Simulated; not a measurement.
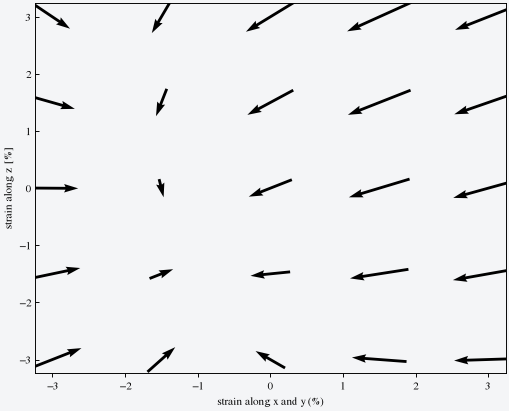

ZrPbO3 (Pm-3m, No. 221; 5 atoms in the cell). The cell is strained homogeneously, by one strain along x and y and another along z, with fractional coordinates fixed (x, y and z along the cube axes). First axis: strain along x and y. Second axis: strain along z. The scan uses a 5 × 5 grid. Points are written as (first, second). The reference cell is the one listed in the database, not relaxed at this level. The calculation used an electronic-structure code, DFT r2SCAN, scalar-relativistic, plane waves, PAW. Settings: cutoff 500 eV, k-mesh 6×6×6, gaussian smearing 0.05 eV, no spin polarisation.

In the figure: arrows along the force (downhill), their lengths compressed.

Question: The arrows alone are given. Where is the energy lowest?

Answer: The arrows converge at about (−1.2 %, −1.2 %) (read from the interpolated surface).

The energy map of the same scan:

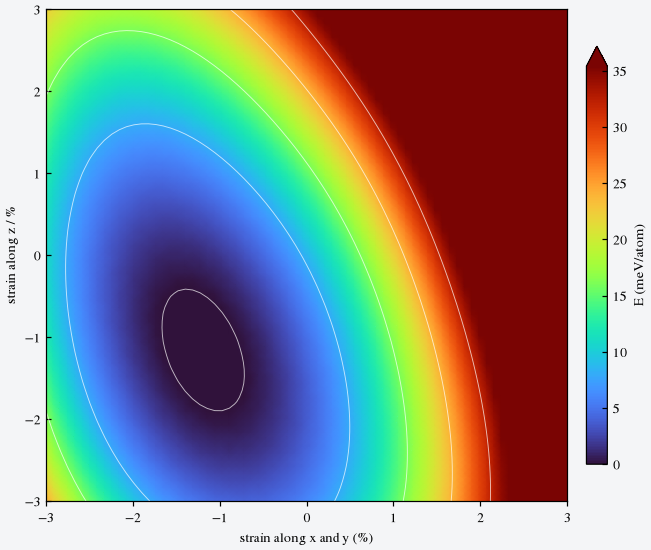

Energies are in meV/atom, from the lowest grid point; between grid points the surface is interpolated.
